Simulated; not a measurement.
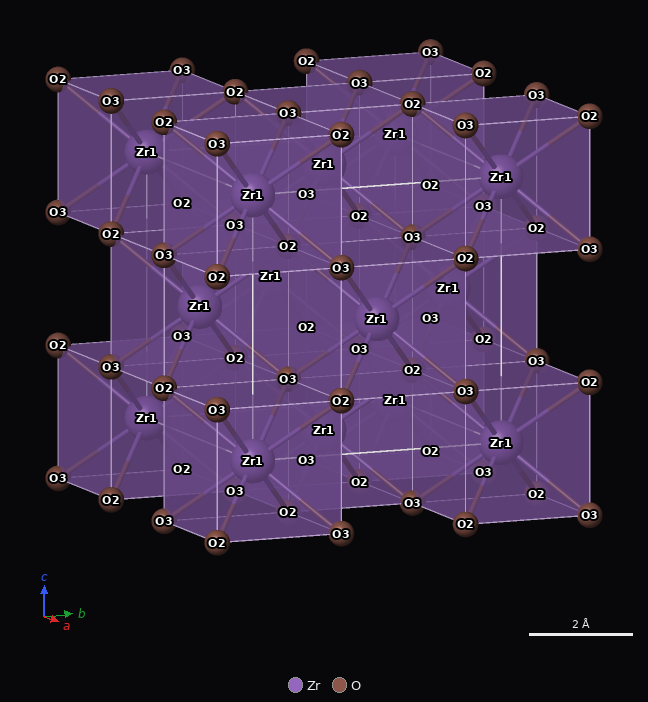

The structure as given in the input (polyhedral view of the cell 4 times as large as that of the calculation, set on its symmetry axes, seen slightly off an axis; polyhedra are completed across the faces of the cell; atoms are numbered from 1 in the order of the input). An atom can appear more than once, as a periodic image.

# What a change does: single-point calculation on ZrO₂

System: ZrO₂ (Fm-3m, 3 atoms in the cell).
Method of run A: DFT, PBE, plane waves, PAW, Ueff = 8 eV on Zr d, no spin polarisation.

The structure derives from an entry of the Crystallography Open Database. Text and figures count atoms from 1; the logs count them from 0 in places.

### Input file, run A
```yaml
crystal:
  lattice:
    - [0.0, 2.640467444, 2.640467444]
    - [2.640467444, 0.0, 2.640467444]
    - [2.640467444, 2.640467444, 0.0]
  atoms:
    - { symbol: Zr, position: [0.0, 0.0, 0.0] }
    - { symbol: O, position: [0.25, 0.25, 0.25] }
    - { symbol: O, position: [0.75, 0.75, 0.75] }
basis:
  ecutwfc: 420
kpoints:
  mp_grid: { grid: [8, 8, 8] }
hamiltonian:
  xc: pbe
  hubbard: { sites: [{ species: Zr, l: d, u_eff: 8.0 }], double_counting: fll }
scf:
  occupations: { method: gaussian, width: 0.02 }
output:
  forces: true
  eigenvalues: true
  stress: true
```

Command:
```bash
dft run input.yaml --threads 1 --pin off --max-ram 2560MiB --backend cpu --events-out ev --progress --plain --runs-dir out
```

Hardware: 1 thread of Arm Neoverse V1, 24 GiB of memory available, shared host.

### Output, shortened to warnings, some set-up lines, iterations and results (run A)
```
Basis set: ecut = 420 eV, 725 PW (Γ), exchange–correlation on 50×50×50 points (8 copies of the dense FFT grid, shifted against one another)
Symmetry: 48 space group operations
k-points: 29 of 512
Initial density: superposition of atomic densities (chi_scale 0.1, normalization cell, long waves kept (reshape's long-wave potential 0.00 eV rms))
[...]
SCF iter   1: F=—  HF=-5318.064613 eV  |F-HF|=—  |Δ(HF+E_count)|=         —  Δρ=8.15e-2  dr2=2.95e0  ethr=3.10e-3  ⟨swp⟩=5.8  Hψ=2074  notcnv=0
SCF iter   2: F=—  HF=-5317.878404 eV  |F-HF|=—  |Δ(HF+E_count)|=   1.86e-1  Δρ=7.49e-2  dr2=1.22e0  ethr=3.10e-3  ⟨swp⟩=2.5  Hψ=1059  notcnv=0
SCF iter   3: F=—  HF=-5317.660357 eV  |F-HF|=—  |Δ(HF+E_count)|=   2.18e-1  Δρ=2.03e-2  dr2=1.11e-1  ethr=3.10e-3  ⟨swp⟩=2.1  Hψ=810  notcnv=0
SCF iter   4: F=—  HF=-5317.721299 eV  |F-HF|=—  |Δ(HF+E_count)|=   6.09e-2  Δρ=2.93e-3  dr2=2.53e-3  ethr=4.61e-4  ⟨swp⟩=2.1  Hψ=801  notcnv=0
SCF iter   5: F=—  HF=-5317.724079 eV  |F-HF|=—  |Δ(HF+E_count)|=   2.78e-3  Δρ=1.01e-3  dr2=4.00e-4  ethr=1.05e-5  ⟨swp⟩=2.8  Hψ=900  notcnv=0
SCF iter   6: F=—  HF=-5317.724245 eV  |F-HF|=—  |Δ(HF+E_count)|=   1.66e-4  Δρ=2.84e-4  dr2=4.30e-5  ethr=1.67e-6  ⟨swp⟩=2.1  Hψ=884  notcnv=0
SCF iter   7: F=—  HF=-5317.724232 eV  |F-HF|=—  |Δ(HF+E_count)|=   1.29e-5  Δρ=4.35e-5  dr2=1.04e-6  ethr=1.79e-7  ⟨swp⟩=2.3  Hψ=673  notcnv=0
SCF iter   8: F=-5317.724232 eV  HF=-5317.724232 eV  |F-HF|=6.48e-10  |Δ(HF+E_count)|=   2.90e-7  Δρ=3.10e-6  dr2=3.02e-9  ethr=4.17e-10  ⟨swp⟩=5.9  Hψ=2253  notcnv=0
SCF 1 converged in 8 iterations: F = -5317.724232 eV  dr2 = 3.02e-9
SCF converged after 8 iterations
Free energy (F): -5317.724232 eV
Harris-Foulkes:  -5317.724232 eV  (|F-HF|=6.48e-10)
Internal energy: -5317.724232 eV  (E = F + TS)
E sigma→0 (E₀):  -5317.724232 eV
Fermi energy:    13.680150 eV
--- Per-component energies (eV) ---
  E_band       = -94.764517
  E_kinetic    = 681.145072
  E_local      = -1226.310174  (includes V_loc(G=0)·N_el)
  E_nonlocal   = 169.113013
  E_hartree    = 403.513662
  E_xc         = -310.667242
  E_vxc        = -380.922145  (∫ρ·V_xc dr)
  E_hubbard    = 5.358494  (on-site DFT+U / exact-exchange correction)
  E_vhub       = 4.039628  (the Hubbard potential's part of the band-sum identity)
  E_paw        = -3267.855078  (= ΣΔE_a)
  E_vpaw       = -148.862526  (= ΣTr[D̂ρ^β])
  E_aug_tail   = 0.004993  (compensation charges beyond the density's cutoff)
  E_ewald      = -1772.026972
  E_smearing   = -0.000000  (= −TS)
  E_closure    = -0.000000  (closes the sum)
  Σ components = -5317.724232   (vs F -5317.724232, Δ=0.00e0)
--- Forces (eV/Å), atoms counted from 1 ---
  atom   1  Zr    -0.00000000     0.00000000     0.00000000
  atom   2  O      0.00000000     0.00000000    -0.00000000
  atom   3  O     -0.00000000    -0.00000000    -0.00000000
  max |Σ_I F_I| component: 3.47e-18 eV/Å
--- Stress (GPa, compression-positive) ---
       -9.014622      -0.000000       0.000000
       -0.000000      -9.014622      -0.000000
        0.000000      -0.000000      -9.014622
  P = ⅓ Tr σ = -9.0146 GPa (-90.146 kbar)
Occupation matrices written to [file]
```

The input of run B differs as follows (lines with − go, lines with + come):
```diff
-  hubbard: { sites: [{ species: Zr, l: d, u_eff: 8.0 }], double_counting: fll }
```

Predict how the results change.

The total energies belong to different models, so their difference says nothing on which is more stable or more accurate. The gap on the mesh goes from 5.01 to 3.05 eV. The pressure goes from −9.01 to −18.40 GPa. U penalises partly filled orbitals: filled states of the shell move down and empty ones up, so the larger U gives the wider gap. The SCF takes 6 iterations against 8. The two runs start from different initial densities, which also moves the count.

### Output, shortened to warnings, some set-up lines, iterations and results (run B)
```
Basis set: ecut = 420 eV, 725 PW (Γ), exchange–correlation on 50×50×50 points (8 copies of the dense FFT grid, shifted against one another)
Symmetry: 48 space group operations
k-points: 29 of 512
Initial density: superposition of atomic densities (neutral atoms: chi_scale 0, normalization atom), corrected by the library's trained network
[...]
SCF iter   1: F=—  HF=-5323.612043 eV  |F-HF|=—  |Δ(HF+E_count)|=         —  Δρ=2.00e-3  dr2=1.33e-3  ethr=1.77e-3  ⟨swp⟩=6.0  Hψ=2165  notcnv=0
SCF iter   2: F=—  HF=-5323.611544 eV  |F-HF|=—  |Δ(HF+E_count)|=   4.99e-4  Δρ=1.62e-3  dr2=8.92e-4  ethr=5.54e-6  ⟨swp⟩=2.0  Hψ=1151  notcnv=0
SCF iter   3: F=—  HF=-5323.611342 eV  |F-HF|=—  |Δ(HF+E_count)|=   2.02e-4  Δρ=5.32e-4  dr2=3.52e-5  ethr=3.72e-6  ⟨swp⟩=2.0  Hψ=717  notcnv=0
SCF iter   4: F=—  HF=-5323.611409 eV  |F-HF|=—  |Δ(HF+E_count)|=   6.66e-5  Δρ=1.77e-4  dr2=3.52e-6  ethr=1.47e-7  ⟨swp⟩=2.1  Hψ=710  notcnv=0
SCF iter   5: F=-5323.611420 eV  HF=-5323.611420 eV  |F-HF|=1.59e-7  |Δ(HF+E_count)|=   1.12e-5  Δρ=1.47e-5  dr2=3.06e-8  ethr=1.47e-8  ⟨swp⟩=2.0  Hψ=772  notcnv=0
SCF iter   6: F=-5323.611420 eV  HF=-5323.611420 eV  |F-HF|=1.58e-9  |Δ(HF+E_count)|=   1.82e-7  Δρ=1.78e-6  dr2=1.01e-9  ethr=1.27e-10  ⟨swp⟩=2.0  Hψ=1691  notcnv=0
SCF 1 converged in 6 iterations: F = -5323.611420 eV  dr2 = 1.01e-9
SCF converged after 6 iterations
Free energy (F): -5323.611420 eV
Harris-Foulkes:  -5323.611420 eV  (|F-HF|=1.58e-9)
Internal energy: -5323.611420 eV  (E = F + TS)
E sigma→0 (E₀):  -5323.611420 eV
Fermi energy:    11.956183 eV
--- Per-component energies (eV) ---
  E_band       = -101.619347
  E_kinetic    = 678.524232
  E_local      = -1224.430727  (includes V_loc(G=0)·N_el)
  E_nonlocal   = 170.869579
  E_hartree    = 400.981821
  E_xc         = -309.615517
  E_vxc        = -379.642364  (∫ρ·V_xc dr)
  E_paw        = -3267.918752  (= ΣΔE_a)
  E_vpaw       = -148.908754  (= ΣTr[D̂ρ^β])
  E_aug_tail   = 0.004915  (compensation charges beyond the density's cutoff)
  E_ewald      = -1772.026972
  E_smearing   = -0.000000  (= −TS)
  E_closure    = 0.000000  (closes the sum)
  Σ components = -5323.611420   (vs F -5323.611420, Δ=0.00e0)
--- Forces (eV/Å), atoms counted from 1 ---
  atom   1  Zr    -0.00000000    -0.00000000     0.00000000
  atom   2  O     -0.00000000    -0.00000000    -0.00000000
  atom   3  O     -0.00000000    -0.00000000     0.00000000
  max |Σ_I F_I| component: 4.63e-18 eV/Å
--- Stress (GPa, compression-positive) ---
      -18.402321      -0.000000      -0.000000
        0.000000     -18.402321       0.000000
       -0.000000      -0.000000     -18.402321
  P = ⅓ Tr σ = -18.4023 GPa (-184.023 kbar)
```

### The two runs side by side

```csv
quantity,run A,run B
outcome,converged,converged
free energy per atom (eV),−1772.5747,−1774.5371
gap on the mesh (eV),5.01,3.05
pressure (GPa),−9.01,−18.40
largest force (eV/Å),0.000,0.000
SCF iterations,8,6
irreducible k-points,29,29
plane waves at Γ,725,725
wall time (shared host),2.3 s,1.2 s
```

For run A: The cell is under a tension of 9.0 GPa at this level, so it is not at its volume of zero pressure. For run B: The cell is under a tension of 18.4 GPa at this level, so it is not at its volume of zero pressure.
